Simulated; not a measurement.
A periodic structure is given below.

```xyz
4
Lattice="4.8631 0.0000 0.0000 0.0000 4.8631 0.0000 0.0000 0.0000 7.0423" Properties=species:S:1:pos:R:3 pbc="T T T"
Cs    0.0000    0.0000    0.0000
Cl    2.4315    2.4315    0.0000
Cs    2.4315    2.4315    3.5212
Cl    0.0000    0.0000    3.5212
```

**What does this file describe?**

The material is CsCl. It takes space group I4/mmm (No. 139) on a body-centred tetragonal lattice. Cell content 2 Cs, 2 Cl; Z = 2. The polyhedra are CsCl6 octahedra; they share corners and edges. Around each Cs lie six Cl in an octahedral arrangement at 3.44 to 3.52 Å. Cl sits among six Cs in an octahedral arrangement at 3.44 to 3.52 Å. The bonds build a three-dimensional framework.

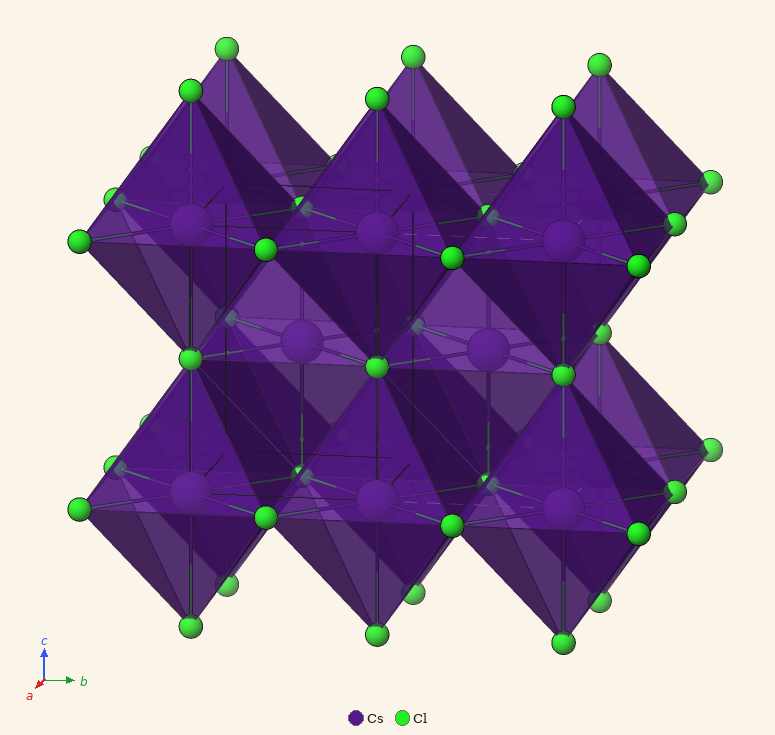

View slightly off an axis, drawn as a polyhedral model. The structure is repeated 1×2×1 times; solid lines mark one conventional unit cell. Some atoms of the next cells are drawn as well.

The cell started as a structure listed in the Materials Project. The cell was then strained or its atoms displaced on purpose. It went into a calculation with the program.

The PBE single point behind this (2 atoms in its input) took 0.95 s (wall time) on 4 threads of Arm Neoverse V1, with a peak memory of 0.36 GiB. Command: `dft run input.yaml --threads 4 --pin off --max-ram 5529MiB --backend cpu --events-out ev --progress --plain --runs-dir out`. The host was shared, and the program was a development build.
